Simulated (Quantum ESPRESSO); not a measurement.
# Single-point calculation of AlN (part 1 of 2)

System: AlN (P6₃mc, 4 atoms in the cell).
Method: Kohn-Sham DFT of a periodic cell, LDA, PseudoDojo 0.4.1 SR LDA standard, no spin polarisation (Quantum ESPRESSO 7.5).

The structure derives from an entry of the Crystallography Open Database. The volume is scaled by 1.02.

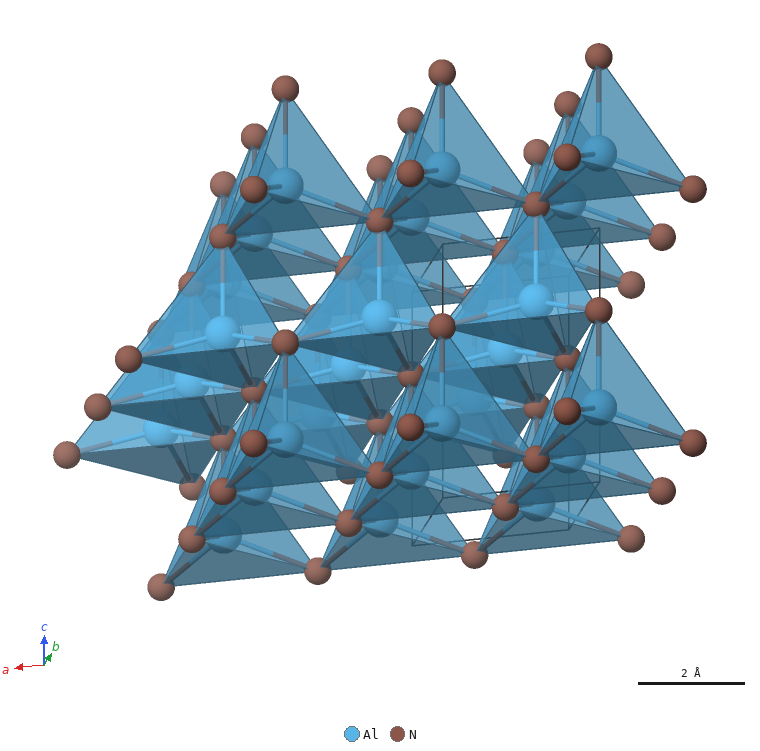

The structure as given in the input (polyhedral view of the cell of the calculation, repeated 3 × 3 × 1, seen at an oblique angle; polyhedra are completed across the faces of the cell).

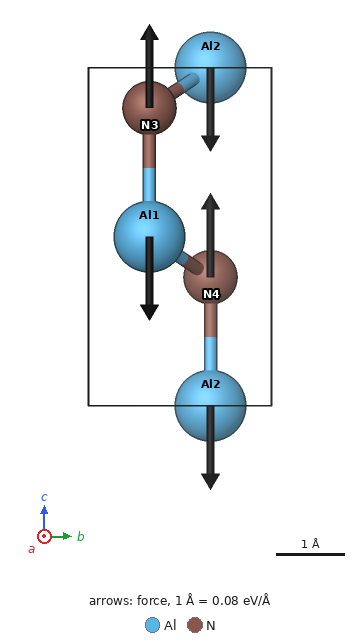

Forces on the atoms as black arrows (ball-and-stick view of the cell of the calculation, along the a axis; atoms are numbered from 1 in the order of the input). The largest act on Al1 (0.10 eV/Å); N4 (0.10 eV/Å); Al2 (0.10 eV/Å); N3 (0.10 eV/Å). The geometry is not a stationary point of this energy.

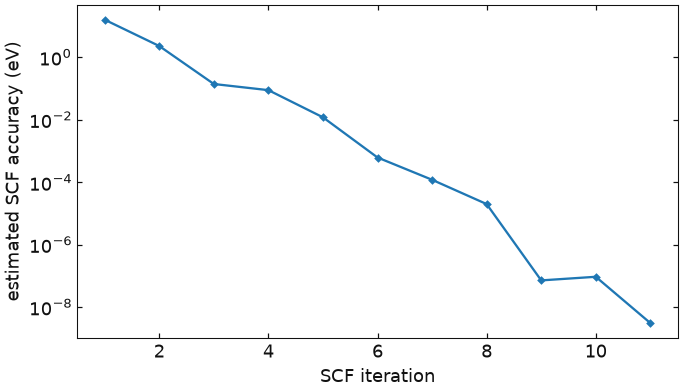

Convergence of the self-consistent field: estimated SCF accuracy against the iteration. The field takes 11 iterations in all.

The input that produced these results follows, with the program's output.

Input file
```
&CONTROL
  calculation = 'scf'
  prefix = 'pwscf'
  outdir = './tmp'
  pseudo_dir = './pseudo'
  tprnfor = .true.
  tstress = .true.
  disk_io = 'nowf'
/
&SYSTEM
  ibrav = 0
  nat = 4
  ntyp = 2
  ecutwfc = 84
  nbnd = 14
  occupations = 'smearing'
  smearing = 'fd'
  degauss = 0.00367493
/
&ELECTRONS
  conv_thr = 8d-10
  electron_maxstep = 120
  mixing_beta = 0.5
/
ATOMIC_SPECIES
Al    26.9815 Al.upf
N     14.0070 N.upf
CELL_PARAMETERS angstrom
   3.1336164949    0.0000000000    0.0000000000
  -1.5668082474    2.7137914903    0.0000000000
   0.0000000000    0.0000000000    5.0139877163
ATOMIC_POSITIONS crystal
Al     0.6666666667    0.3333333333    0.5000000000
Al     0.3333333333    0.6666666667    0.0000000000
N      0.6666666667    0.3333333333    0.8800000000
N      0.3333333333    0.6666666667    0.3800000000
K_POINTS automatic
10 10 6 0 0 0
```

Run as:
```bash
OMP_NUM_THREADS=1 pw.x -in pw.in > pw.out
```

Output
```
This program is part of the open-source Quantum ESPRESSO suite
     for quantum simulation of materials; please cite
         "P. Giannozzi et al., J. Phys.:Condens. Matter 21 395502 (2009);
         "P. Giannozzi et al., J. Phys.:Condens. Matter 29 465901 (2017);
         "P. Giannozzi et al., J. Chem. Phys. 152 154105 (2020);
          URL
     in publications or presentations arising from this work. More details at

     Message from routine setup:
     using ibrav=0 with symmetry is DISCOURAGED, use correct ibrav instead

     G-vector sticks info
     --------------------
     sticks:   dense  smooth     PW     G-vecs:    dense   smooth      PW
     Sum         817     817    241                29959    29959    4697

     Using Slab Decomposition

     bravais-lattice index     =            0
     lattice parameter (alat)  =       5.9217  a.u.
     unit-cell volume          =     287.7413 (a.u.)^3
     number of atoms/cell      =            4
     number of atomic types    =            2
     number of electrons       =        16.00
     number of Kohn-Sham states=           14
     kinetic-energy cutoff     =      84.0000  Ry
     charge density cutoff     =     336.0000  Ry
     scf convergence threshold =      8.0E-10
     mixing beta               =       0.5000
     number of iterations used =            8  plain     mixing
     Exchange-correlation= SLA  PW   NOGX NOGC
                           (   1   4   0   0   0   0   0)

     celldm(1)=   5.921677  celldm(2)=   0.000000  celldm(3)=   0.000000
     celldm(4)=   0.000000  celldm(5)=   0.000000  celldm(6)=   0.000000

     crystal axes: (cart. coord. in units of alat)
               a(1) = (   1.000000   0.000000   0.000000 )
               a(2) = (  -0.500000   0.866025   0.000000 )
               a(3) = (   0.000000   0.000000   1.600064 )

     reciprocal axes: (cart. coord. in units 2 pi/alat)
               b(1) = (  1.000000  0.577350 -0.000000 )
               b(2) = (  0.000000  1.154701  0.000000 )
               b(3) = (  0.000000 -0.000000  0.624975 )

     PseudoPot. # 1 for Al read from file:
     Al.upf
     Pseudo is Norm-conserving + core correction, Zval =  3.0
     Generated using ONCVPSP code by D. R. Hamann
     Using radial grid of 1854 points,  6 beta functions with:
                l(1) =   0
                l(2) =   0
                l(3) =   1
                l(4) =   1
                l(5) =   2
                l(6) =   2

     PseudoPot. # 2 for N  read from file:
     N.upf
     Pseudo is Norm-conserving + core correction, Zval =  5.0
     Generated using ONCVPSP code by D. R. Hamann
     Using radial grid of 1058 points,  4 beta functions with:
                l(1) =   0
                l(2) =   0
                l(3) =   1
                l(4) =   1

     atomic species   valence    mass     pseudopotential
     Al                3.00    26.98150     Al( 1.00)
     N                 5.00    14.00700     N ( 1.00)

     12 Sym. Ops. (no inversion) found ( 6 have fractional translation)

   Cartesian axes

     site n.     atom                  positions (alat units)
         1        Al     tau(   1) = (   0.5000000   0.2886751   0.8000321  )
         2        Al     tau(   2) = (  -0.0000000   0.5773503   0.0000000  )
         3        N      tau(   3) = (   0.5000000   0.2886751   1.4080565  )
         4        N      tau(   4) = (  -0.0000000   0.5773503   0.6080244  )

     number of k points=    56  Fermi-Dirac smearing, width (Ry)=  0.0037
                       cart. coord. in units 2pi/alat
        k(    1) = (   0.0000000   0.0000000   0.0000000), wk =   0.0033333
        k(    2) = (   0.0000000   0.0000000   0.1041625), wk =   0.0066667
        k(    3) = (   0.0000000   0.0000000   0.2083250), wk =   0.0066667
        k(    4) = (   0.0000000   0.0000000  -0.3124875), wk =   0.0033333
        k(    5) = (   0.0000000   0.1154701   0.0000000), wk =   0.0200000
        k(    6) = (   0.0000000   0.1154701   0.1041625), wk =   0.0400000
        k(    7) = (   0.0000000   0.1154701   0.2083250), wk =   0.0400000
        k(    8) = (   0.0000000   0.1154701  -0.3124875), wk =   0.0200000
        k(    9) = (   0.0000000   0.2309401   0.0000000), wk =   0.0200000
        k(   10) = (   0.0000000   0.2309401   0.1041625), wk =   0.0400000
        k(   11) = (   0.0000000   0.2309401   0.2083250), wk =   0.0400000
        k(   12) = (   0.0000000   0.2309401  -0.3124875), wk =   0.0200000
        k(   13) = (   0.0000000   0.3464102   0.0000000), wk =   0.0200000
        k(   14) = (   0.0000000   0.3464102   0.1041625), wk =   0.0400000
        k(   15) = (   0.0000000   0.3464102   0.2083250), wk =   0.0400000
        k(   16) = (   0.0000000   0.3464102  -0.3124875), wk =   0.0200000
        k(   17) = (   0.0000000   0.4618802   0.0000000), wk =   0.0200000
        k(   18) = (   0.0000000   0.4618802   0.1041625), wk =   0.0400000
        k(   19) = (   0.0000000   0.4618802   0.2083250), wk =   0.0400000
        k(   20) = (   0.0000000   0.4618802  -0.3124875), wk =   0.0200000
        k(   21) = (   0.0000000  -0.5773503   0.0000000), wk =   0.0100000
        k(   22) = (   0.0000000  -0.5773503   0.1041625), wk =   0.0200000
        k(   23) = (   0.0000000  -0.5773503   0.2083250), wk =   0.0200000
        k(   24) = (   0.0000000  -0.5773503  -0.3124875), wk =   0.0100000
        k(   25) = (   0.1000000   0.1732051   0.0000000), wk =   0.0200000
        k(   26) = (   0.1000000   0.1732051   0.1041625), wk =   0.0400000
        k(   27) = (   0.1000000   0.1732051   0.2083250), wk =   0.0400000
        k(   28) = (   0.1000000   0.1732051  -0.3124875), wk =   0.0200000
        k(   29) = (   0.1000000   0.2886751   0.0000000), wk =   0.0400000
        k(   30) = (   0.1000000   0.2886751   0.1041625), wk =   0.0800000
        k(   31) = (   0.1000000   0.2886751   0.2083250), wk =   0.0800000
        k(   32) = (   0.1000000   0.2886751  -0.3124875), wk =   0.0400000
        k(   33) = (   0.1000000   0.4041452   0.0000000), wk =   0.0400000
        k(   34) = (   0.1000000   0.4041452   0.1041625), wk =   0.0800000
        k(   35) = (   0.1000000   0.4041452   0.2083250), wk =   0.0800000
        k(   36) = (   0.1000000   0.4041452  -0.3124875), wk =   0.0400000
        k(   37) = (   0.1000000   0.5196152   0.0000000), wk =   0.0400000
        k(   38) = (   0.1000000   0.5196152   0.1041625), wk =   0.0800000
        k(   39) = (   0.1000000   0.5196152   0.2083250), wk =   0.0800000
        k(   40) = (   0.1000000   0.5196152  -0.3124875), wk =   0.0400000
        k(   41) = (   0.2000000   0.3464102   0.0000000), wk =   0.0200000
        k(   42) = (   0.2000000   0.3464102   0.1041625), wk =   0.0400000
        k(   43) = (   0.2000000   0.3464102   0.2083250), wk =   0.0400000
        k(   44) = (   0.2000000   0.3464102  -0.3124875), wk =   0.0200000
        k(   45) = (   0.2000000   0.4618802   0.0000000), wk =   0.0400000
        k(   46) = (   0.2000000   0.4618802   0.1041625), wk =   0.0800000
        k(   47) = (   0.2000000   0.4618802   0.2083250), wk =   0.0800000
        k(   48) = (   0.2000000   0.4618802  -0.3124875), wk =   0.0400000
        k(   49) = (   0.2000000   0.5773503   0.0000000), wk =   0.0200000
        k(   50) = (   0.2000000   0.5773503   0.1041625), wk =   0.0400000
        k(   51) = (   0.2000000   0.5773503   0.2083250), wk =   0.0400000
        k(   52) = (   0.2000000   0.5773503  -0.3124875), wk =   0.0200000
        k(   53) = (   0.3000000   0.5196152   0.0000000), wk =   0.0200000
        k(   54) = (   0.3000000   0.5196152   0.1041625), wk =   0.0400000
        k(   55) = (   0.3000000   0.5196152   0.2083250), wk =   0.0400000
        k(   56) = (   0.3000000   0.5196152  -0.3124875), wk =   0.0200000

     Dense  grid:    29959 G-vectors     FFT dimensions: (  36,  36,  60)

     Initial potential from superposition of free atoms

     starting charge      15.9956, renormalised to      16.0000
     Starting wfcs are   16 randomized atomic wfcs

     Self-consistent Calculation

     iteration #  1     ecut=    84.00 Ry     beta= 0.50
     Davidson diagonalization with overlap
     ethr =  1.00E-02,  avg # of iterations =  4.1

     total energy              =     -51.00548058 Ry
     estimated scf accuracy    <       1.19172964 Ry

     iteration #  2     ecut=    84.00 Ry     beta= 0.50
     Davidson diagonalization with overlap
     ethr =  7.45E-03,  avg # of iterations =  2.0

     total energy              =     -51.34535932 Ry
     estimated scf accuracy    <       0.16896284 Ry

     iteration #  3     ecut=    84.00 Ry     beta= 0.50
     Davidson diagonalization with overlap
     ethr =  1.06E-03,  avg # of iterations =  1.5

     total energy              =     -51.36726408 Ry
     estimated scf accuracy    <       0.01026957 Ry

     iteration #  4     ecut=    84.00 Ry     beta= 0.50
     Davidson diagonalization with overlap
     ethr =  6.42E-05,  avg # of iterations =  5.2

     total energy              =     -51.37015583 Ry
     estimated scf accuracy    <       0.00656632 Ry

     iteration #  5     ecut=    84.00 Ry     beta= 0.50
     Davidson diagonalization with overlap
     ethr =  4.10E-05,  avg # of iterations =  1.8

     total energy              =     -51.37012495 Ry
     estimated scf accuracy    <       0.00089658 Ry

     iteration #  6     ecut=    84.00 Ry     beta= 0.50
     Davidson diagonalization with overlap
     ethr =  5.60E-06,  avg # of iterations =  4.8

     total energy              =     -51.37041084 Ry
     estimated scf accuracy    <       0.00004586 Ry

     iteration #  7     ecut=    84.00 Ry     beta= 0.50
     Davidson diagonalization with overlap
     ethr =  2.87E-07,  avg # of iterations =  2.3

     total energy              =     -51.37041323 Ry
     estimated scf accuracy    <       0.00000908 Ry

     iteration #  8     ecut=    84.00 Ry     beta= 0.50
     Davidson diagonalization with overlap
     ethr =  5.68E-08,  avg # of iterations =  1.8

     total energy              =     -51.37041343 Ry
     estimated scf accuracy    <       0.00000145 Ry

     iteration #  9     ecut=    84.00 Ry     beta= 0.50
     Davidson diagonalization with overlap
     ethr =  9.08E-09,  avg # of iterations =  2.0

     total energy              =     -51.37041380 Ry
     estimated scf accuracy    <          5.3E-09 Ry

     iteration # 10     ecut=    84.00 Ry     beta= 0.50
     Davidson diagonalization with overlap
     ethr =  3.32E-11,  avg # of iterations =  4.4

     total energy              =     -51.37041381 Ry
     estimated scf accuracy    <          6.9E-09 Ry

     iteration # 11     ecut=    84.00 Ry     beta= 0.50
     Davidson diagonalization with overlap
     ethr =  3.32E-11,  avg # of iterations =  2.1

     End of self-consistent calculation

          k = 0.0000 0.0000 0.0000 (  3729 PWs)   bands (ev):

    -8.2816  -6.1201   0.6525   5.7597   5.7597   6.4132   6.4132   6.5871
    10.6683  12.9807  16.8999  17.4417  17.4417  19.3333

          k = 0.0000 0.0000 0.1042 (  3753 PWs)   bands (ev):

    -8.1754  -6.3316   1.0250   5.8011   5.8011   5.9952   6.3670   6.3670
    11.1490  13.0514  16.7278  17.4144  17.4144  18.5590

          k = 0.0000 0.0000 0.2083 (  3736 PWs)   bands (ev):
```

Cost: the LDA single point behind this (4 atoms in its input) took 41 s (wall time) on one thread of Arm Neoverse V2. The host was shared with other jobs, which can slow a run.
